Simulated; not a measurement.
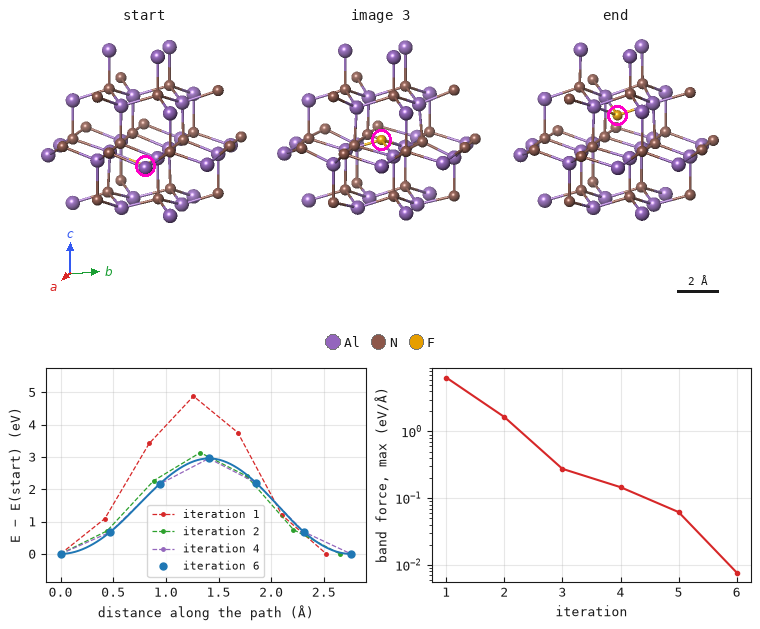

A search for the minimum-energy path of a defect cell of composition Al16N16F (cell charge −1) (33 atoms in the cell) by the nudged elastic band. Images are numbered from 0 (start) to 6 (end). The plot follows the band through its iterations. The picture is a ball-and-stick view of the atoms within 4.9 Å of the middle of the path, seen slightly off an axis. The moving atom is ringed, with any periodic copies. Bonds to atoms that aren't drawn are left out.

All numbers below come from DFT PBE, scalar-relativistic, plane waves, PAW. Run with plane-wave cutoff 420 eV; k-point mesh 2 × 2 × 2; Gaussian smearing 0.02 eV; 5 movable images; climbing image.

**How did the profile develop, and is the result final?**

The run is converged, with reservations. The band converged in 6 iterations. The largest component of the band force went from 6.4 to 0.0077 eV/Å. The climbing image converged on the top of the path. Its curvatures weren't checked. The first iteration put the highest image at 4.88 eV. The two ends have the same energy, and the highest point, image 3, lies 2.95 eV above the start.

Limits of the set-up: the periodic images lie only 6.3 Å apart, so the values are limited by the cell's size; the cell is charged, on a uniform background, and energies carry no finite-size correction.

A run of the PBE path search behind this (33 atoms in its input) took 3 min of wall time on 4 threads of Arm Neoverse V2, with a peak memory of 2.1 GiB. The command was `dft run input.yaml --threads 4 --pin off --max-ram 10240MiB --backend cpu --events-out ev --progress --plain --runs-dir out`. The host was shared with other jobs. The program was a development build.
